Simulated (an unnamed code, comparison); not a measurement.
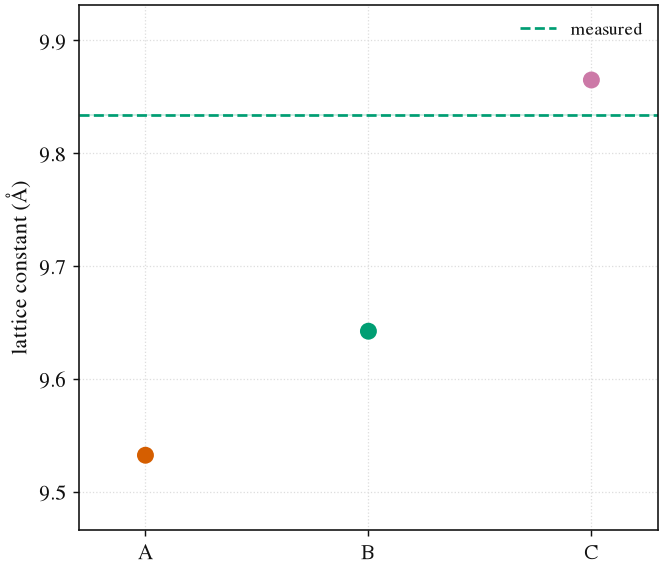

The figure shows the lattice constant c (I4/mmm, standard setting) by several levels of theory beside the measured value for CaRu₂P₂ (122-type tetragonal), space group I4/mmm (No. 139). The labels are replaced by letters. In alphabetical order the cases are: LDA; PBEsol; r2SCAN.

Method: density functional and related methods for the ideal system with static nuclei, beside a published experiment (unnamed code).

The measurement: powder XRD, GSAS refinement; polycrystalline precursor, almost phase pure.

Q: Which letter stands for which level of theory?

A: A: LDA (9.532 Å); B: PBEsol (9.642 Å); C: r2SCAN (9.865 Å).

Note: about the measurement: precursor powder described as almost phase pure; about the measurement and the calculation: same cell length of the same tetragonal phase; measured on a nearly pure powder, computed with static nuclei.

Notes kept with the whole set of runs made for this paper; some concern runs or levels that aren't shown here:
- Plain PBE (with or without D3, U or spin-orbit coupling) is not among the levels shown.

Cost: 6 of the runs behind this (unnamed code; inputs of 5 atoms) needed 2.9 s to 3.4 min of wall time each (median 29 s), on 2 threads of various AMD EPYC and Intel Xeon processors. The hosts were shared with other jobs. The unnamed code was a development build.
